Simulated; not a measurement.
Single-point calculation of Al32H (part 1 of 2)

Al32H (slab, 33 atoms in the cell), computed with DFT PBE+D3(BJ), scalar-relativistic, plane waves, PAW, PAW set soft_1, no spin polarisation.

The structure derives from a Materials Project entry. Figures and captions count atoms from 1; the log counts them from 0 in places.

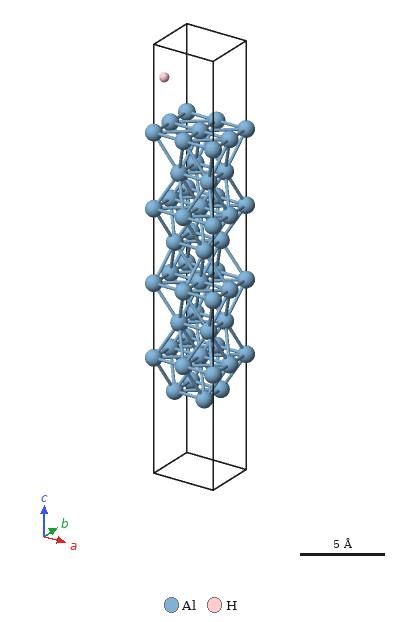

Fig. 1: The structure (ball-and-stick view of the cell of the calculation, with the vacuum cut short, seen slightly off an axis). An atom can appear more than once, as a periodic image.

Input file
```yaml
crystal:
  lattice:
    - [5.6288445222, 0.0, 0.0]
    - [-2.8144222611, 4.8747223502, 0.0]
    - [0.0, 0.0, 33.5549453352]
  atoms:
    - { symbol: Al, position: [0.1666666667, 0.3333333333, 0.1192074658] }
    - { symbol: Al, position: [0.1666666667, 0.8333333333, 0.1192074658] }
    - { symbol: Al, position: [0.6666666667, 0.3333333333, 0.1192074658] }
    - { symbol: Al, position: [0.6666666667, 0.8333333333, 0.1192074658] }
    - { symbol: Al, position: [0.0, 0.0, 0.1880575786] }
    - { symbol: Al, position: [0.0, 0.5, 0.1880575786] }
    - { symbol: Al, position: [0.5, 0.0, 0.1880575786] }
    - { symbol: Al, position: [0.5, 0.5, 0.1880575786] }
    - { symbol: Al, position: [0.3333333333, 0.1666666667, 0.2569076914] }
    - { symbol: Al, position: [0.3333333333, 0.6666666667, 0.2569076914] }
    - { symbol: Al, position: [0.8333333333, 0.1666666667, 0.2569076914] }
    - { symbol: Al, position: [0.8333333333, 0.6666666667, 0.2569076914] }
    - { symbol: Al, position: [0.0, 0.0, 0.3257578042] }
    - { symbol: Al, position: [0.0, 0.5, 0.3257578042] }
    - { symbol: Al, position: [0.5, 0.0, 0.3257578042] }
    - { symbol: Al, position: [0.5, 0.5, 0.3257578042] }
    - { symbol: Al, position: [0.1666666667, 0.3333333333, 0.3941383343] }
    - { symbol: Al, position: [0.1666666667, 0.8333333333, 0.3941383343] }
    - { symbol: Al, position: [0.6666666667, 0.3333333333, 0.3941383343] }
    - { symbol: Al, position: [0.6666666667, 0.8333333333, 0.3941383343] }
    - { symbol: Al, position: [0.0, 0.0, 0.4632563468] }
    - { symbol: Al, position: [0.0, 0.5, 0.4632563468] }
    - { symbol: Al, position: [0.5, 0.0, 0.4632563468] }
    - { symbol: Al, position: [0.5, 0.5, 0.4632563468] }
    - { symbol: Al, position: [0.3333333333, 0.1666666667, 0.5326957441] }
    - { symbol: Al, position: [0.3333333333, 0.6666666667, 0.5326957441] }
    - { symbol: Al, position: [0.8333333333, 0.1666666667, 0.5326957441] }
    - { symbol: Al, position: [0.8333333333, 0.6666666667, 0.5326957441] }
    - { symbol: Al, position: [0.0, 0.0, 0.6036351761] }
    - { symbol: Al, position: [0.0, 0.5, 0.6036351761] }
    - { symbol: Al, position: [0.5, 0.0, 0.6036351761] }
    - { symbol: Al, position: [0.5, 0.5, 0.6036351761] }
    - { symbol: H, position: [0.0833333333, 0.1666666667, 0.7019813354] }
basis:
  ecutwfc: 420
kpoints:
  mp_grid: { grid: [6, 6, 1] }
hamiltonian:
  xc: pbe
  pseudopotentials: { kind: paw, paw: { folder: soft_1 } }
  dispersion: d3bj
scf:
  occupations: { method: gaussian, width: 0.1 }
output:
  forces: true
  eigenvalues: true
  write_density: true
  write_potential: true
  elf: true
  volumetric_format: npy
efield:
  axis: 3
  dipole_correction: true
  ramp_width: 0.04
```

Run on 2 threads of Arm Neoverse V1, 24 GiB of memory available, shared host.

Launched with:
```bash
dft run input.yaml --threads 2 --pin off --max-ram 6144MiB --backend cpu --events-out ev --progress --plain --runs-dir out
```

Log
```
Engine: dft, aarch64-unknown-linux-gnu
Pseudopotentials: kind: paw
Pseudopotential: Al, paw, valence charge 3, recommended cutoff 420 eV (normal), [file]
Pseudopotential: H, paw, valence charge 1, recommended cutoff 420 eV (normal), [file]
Functional definition: PBE
  parameter kappa = 0.804
  parameter beta = 0.06672455060314922
  exchange = pbe_x(kappa = kappa, mu = beta*pi^2/3)
  correlation = pbe_c(beta = beta)
Crystal: 33 atoms, lattice volume = 920.716 Å³
Basis set: ecut = 420 eV, 18065 PW (Γ), exchange–correlation on 80×80×450 points (8 copies of the dense FFT grid, shifted against one another)
Bands: 82, of which v1, the nominal top of the filled ones, is band 49 counted from 1 (48 counted from 0)
Symmetry: 2 space group operations
Space group: Cm (ITA 8), of the structure as read, at distance tolerance 9.7e-5 Å
k-points: 13 of 36 (time reversal used)
Non-local potential: Al, projectors of the file, l = 0: 2, l = 1: 2, l = 2: 1
Non-local potential: H, projectors of the file, l = 0: 2, l = 1: 1
PAW form: soft (Blöchl's): semilocal exchange-correlation on the pseudo side does not see the compensation charge
PAW one-centre angular grid: Al, 110 points (default); XC on 64 Gauss nodes
PAW one-centre angular grid: H, 110 points (default); XC on 64 Gauss nodes
Initial wavefunctions: pseudopotential atomic-orbital guess
Functional: x = pbe(κ = 0.804, μ = 0.2195149727645171), c = pbe(β = 0.06672455060314922)
SCF iter   1: F=—  HF=-17223.355158 eV  |F-HF|=—  |Δ(HF+E_count)|=         —  Δρ=2.28e-2  dr2=8.04e1  ethr=3.10e-3  p=-0.000 e·Å  D=-4.17e-8 V/Å  ΔV_dip=0.00 eV  dr2_dipole=7.93e0  V_vac-E_F(+/−)=6.95/6.95 eV  ⟨swp⟩=7.9  Hψ=6110  notcnv=0  defer=26
efield: sawtooth ramp at fractional position 0.8906 (placed from the atoms, in the widest stretch of the axis that holds none; the zero of the levels goes with the place), width 0.0400; the density the first Hamiltonian is built on has a dipole p = -0.000 e·Å; the dipole correction subtracts the counter field D = -4.17e-8 V/Å, which shifts the + side's vacuum level by +0.00 eV against the − side's; the planar-averaged density in the ramp window peaks in size at 8.1e-8 e/Å³
preconditioner: auto → LDOS  [metal: Δε(μ)=0.070 eV  Ē_g=6.738 eV  σ=0.100 eV  W_gap=0.36  n_scr=110 (ndim 8)  ℏωp=12.1 eV  f_vac=0.342  D(μ)=10.98/eV (n_scr^D=56)  β→1.0]
SCF iter   2: F=—  HF=-17221.028920 eV  |F-HF|=—  |Δ(HF+E_count)|=    2.33e0  Δρ=1.44e-2  dr2=3.22e1  ethr=3.10e-3  p=-0.370 e·Å  D=-7.28e-2 V/Å  ΔV_dip=2.44 eV  dr2_dipole=4.05e-1  V_vac-E_F(+/−)=5.45/3.01 eV  ⟨swp⟩=3.8  Hψ=2098  notcnv=0  defer=293
SCF iter   3: F=—  HF=-17219.932673 eV  |F-HF|=—  |Δ(HF+E_count)|=    1.10e0  Δρ=1.98e-3  dr2=1.79e-1  ethr=3.10e-3  p=-0.290 e·Å  D=-5.71e-2 V/Å  ΔV_dip=1.92 eV  dr2_dipole=4.17e-2  V_vac-E_F(+/−)=6.29/4.37 eV  ⟨swp⟩=3.4  Hψ=1552  notcnv=0  defer=297
SCF iter   4: F=—  HF=-17219.920443 eV  |F-HF|=—  |Δ(HF+E_count)|=   1.22e-2  Δρ=7.97e-4  dr2=6.49e-2  ethr=1.85e-4  p=-0.320 e·Å  D=-6.28e-2 V/Å  ΔV_dip=2.11 eV  dr2_dipole=5.77e-4  V_vac-E_F(+/−)=6.24/4.13 eV  ⟨swp⟩=2.1  Hψ=1810  notcnv=0  defer=297
SCF iter   5: F=—  HF=-17219.914982 eV  |F-HF|=—  |Δ(HF+E_count)|=   5.46e-3  Δρ=3.52e-4  dr2=8.99e-3  ethr=6.69e-5  p=-0.319 e·Å  D=-6.26e-2 V/Å  ΔV_dip=2.10 eV  dr2_dipole=1.00e-2  V_vac-E_F(+/−)=6.22/4.12 eV  ⟨swp⟩=2.4  Hψ=1182  notcnv=0  defer=297
SCF iter   6: F=—  HF=-17219.915455 eV  |F-HF|=—  |Δ(HF+E_count)|=   4.73e-4  Δρ=1.11e-4  dr2=3.81e-4  ethr=9.27e-6  p=-0.315 e·Å  D=-6.20e-2 V/Å  ΔV_dip=2.08 eV  dr2_dipole=9.45e-5  V_vac-E_F(+/−)=6.20/4.12 eV  ⟨swp⟩=1.8  Hψ=902  notcnv=0  defer=297
SCF iter   7: F=—  HF=-17219.915494 eV  |F-HF|=—  |Δ(HF+E_count)|=   3.96e-5  Δρ=1.54e-4  dr2=1.21e-3  ethr=3.92e-7  p=-0.313 e·Å  D=-6.15e-2 V/Å  ΔV_dip=2.06 eV  dr2_dipole=8.51e-4  V_vac-E_F(+/−)=6.18/4.11 eV  ⟨swp⟩=2.2  Hψ=1375  notcnv=0  defer=297
SCF iter   8: F=—  HF=-17219.915470 eV  |F-HF|=—  |Δ(HF+E_count)|=   2.39e-5  Δρ=1.47e-5  dr2=3.68e-5  ethr=3.92e-7  p=-0.313 e·Å  D=-6.14e-2 V/Å  ΔV_dip=2.06 eV  dr2_dipole=7.38e-6  V_vac-E_F(+/−)=6.17/4.11 eV  ⟨swp⟩=2.0  Hψ=762  notcnv=0  defer=297
SCF iter   9: F=—  HF=-17219.915463 eV  |F-HF|=—  |Δ(HF+E_count)|=   7.10e-6  Δρ=8.45e-6  dr2=1.05e-5  ethr=3.79e-8  p=-0.312 e·Å  D=-6.13e-2 V/Å  ΔV_dip=2.06 eV  dr2_dipole=9.87e-6  V_vac-E_F(+/−)=6.17/4.11 eV  ⟨swp⟩=2.1  Hψ=1380  notcnv=0  defer=298
SCF iter  10: F=—  HF=-17219.915464 eV  |F-HF|=—  |Δ(HF+E_count)|=   4.64e-7  Δρ=1.05e-5  dr2=4.76e-6  ethr=1.09e-8  p=-0.311 e·Å  D=-6.12e-2 V/Å  ΔV_dip=2.05 eV  dr2_dipole=1.61e-6  V_vac-E_F(+/−)=6.16/4.11 eV  ⟨swp⟩=2.2  Hψ=976  notcnv=0  defer=298
SCF iter  11: F=—  HF=-17219.915464 eV  |F-HF|=—  |Δ(HF+E_count)|=   8.53e-8  Δρ=4.83e-6  dr2=1.40e-6  ethr=4.91e-9  p=-0.311 e·Å  D=-6.12e-2 V/Å  ΔV_dip=2.05 eV  dr2_dipole=1.43e-6  V_vac-E_F(+/−)=6.16/4.11 eV  ⟨swp⟩=1.1  Hψ=756  notcnv=0  defer=298
SCF iter  12: F=-17219.915464 eV  HF=-17219.915464 eV  |F-HF|=9.51e-8  |Δ(HF+E_count)|=   1.35e-7  Δρ=1.40e-6  dr2=8.56e-8  ethr=1.03e-10  p=-0.311 e·Å  D=-6.12e-2 V/Å  ΔV_dip=2.05 eV  dr2_dipole=2.76e-8  V_vac-E_F(+/−)=6.16/4.11 eV  ⟨swp⟩=40.2  Hψ=12108  notcnv=0
SCF 1 converged in 12 iterations: F = -17219.915464 eV  dr2 = 8.56e-8
  greatest PAW one-centre occupation: 0.465 electrons in one spin orbital (limit 2), on the Al atom at site 30 (counted from 0), in its partial waves of l = 0
```

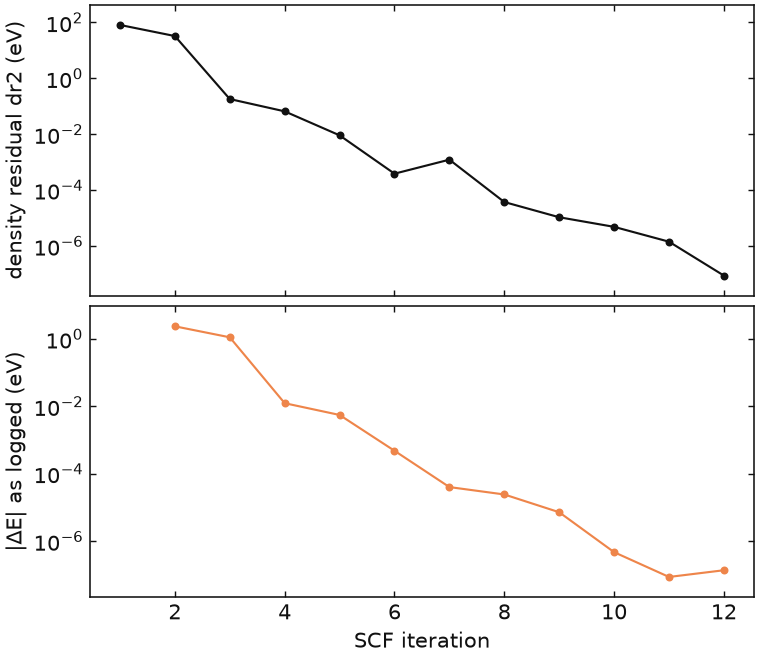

Fig. 2: Convergence of the self-consistent field: density residual dr2 and size of the energy change against the SCF iteration. The residual comes down, with one marked jump up, by a factor of about 3, at step 7.

```
WARN: The output density's exchange-correlation potential varies sharply where the density is thin. Do not read a vacuum level from v_tot or v_xc, or from such a field of the output density. On a cell that repeats whose density bears no net charge and no dipole along the vacuum's axis use v_es (v_loc + v_h of the components); under efield.dipole_correction with no amplitude use v_es + v_field, which holds any external_charges[].barrier, or the levels of the report's work_function block, which leave it out; under a non-zero efield.amplitude the vacuum is tilted and has no level; on a cell that repeats and bears such a dipole with no correction it is tilted too, and efield.dipole_correction with no amplitude gives each side of its ramp a level where efield: is served; in a cell that repeats whose density bears a net charge (total_charge, or a fill off its count) it is curved and has none; of a slab under crystal.periodic whose density bears no net charge use v_es, which has a level on each side, short of where the two are joined; of another it falls or rises all the way out and has none; of a slab beside external_charges read slab_vacuum_level instead, which it has where they leave it neutral. The grid or the basis barely resolves most such structure, and the values can differ between equally converged runs; as a rule a tighter scf.convergence.dr2_threshold does not remove it. Where the density itself ripples (under the LDA too) a higher basis.ecutwfc lessens it. The files hold the spikes' plane waves up to the density's cutoff. Files: v_tot_of_output_density and the like, and their columns of v_z.tsv (output.write_potential); v_xc_of_output_density and the like, and their columns of v_comp_z.tsv (output.write_potential_components). Measured: with its Gaussian average of σ = 0.25 Å subtracted twice, the exchange-correlation potential is over 0.1 eV at 2263 of the grid points where the equally averaged density (valence and model cores) is under 1e-3 e/Å³, and 0.680 eV at the most among them, at an averaged density of 5.8e-4 e/Å³. The input density's (outcome.potential() and, of a run that writes arrays, v_tot and v_xc) is over 0.1 eV, so measured, at 2259 points of its own thin density, 0.680 eV at the most. See output.write_potential in the manual, Limitations
SCF converged after 12 iterations
Free energy (F): -17219.915464 eV
Harris-Foulkes:  -17219.915464 eV  (|F-HF|=9.51e-8)
Internal energy: -17219.858152 eV  (E = F + TS)
E sigma→0 (E₀):  -17219.886808 eV
Entropy (-TS):   -0.057312 eV (-1.737 meV/atom)
Fermi energy:    2.298707 eV
Dipole field:    D = -0.061282 V/Å  (p = -0.311813 e·Å, saw-weighted, corrected)
Work function:   Φ+ = 6.1652 eV   Φ− = 4.1089 eV
Levels:          The Fermi level and band energies are counted from a zero that moves with the ramp; work functions are not
--- Per-component energies (eV) ---
  E_band       = -191.741608
  E_kinetic    = 731.495370
  E_local      = -33106.632461  (includes V_loc(G=0)·N_el)
  E_nonlocal   = 324.800244
  E_hartree    = 16460.438122
  E_xc         = -1211.167884
  E_vxc        = -939.520763  (∫ρ·V_xc dr)
  E_paw        = -15022.664584  (= ΣΔE_a)
  E_vpaw       = -113.520005  (= ΣTr[D̂ρ^β])
  E_aug_tail   = -0.000778  (compensation charges beyond the density's cutoff)
  E_efield     = 0.009554  (sawtooth field / dipole correction)
  E_vefield    = -9.279083  (∫n·V_field dr)
  E_ewald      = 14613.687407
  E_disp       = -9.823144  (pairwise vdW)
  E_smearing   = -0.057312  (= −TS)
  E_closure    = -0.000000  (closes the sum)
  Σ components = -17219.915464   (vs F -17219.915464, Δ=0.00e0)
```

Time and hardware: the PBE+D3(BJ) single point behind this (33 atoms in its input) took 90 s of wall time on 2 threads of Arm Neoverse V1. The machine was shared, so the time is rough. The program was a development build.
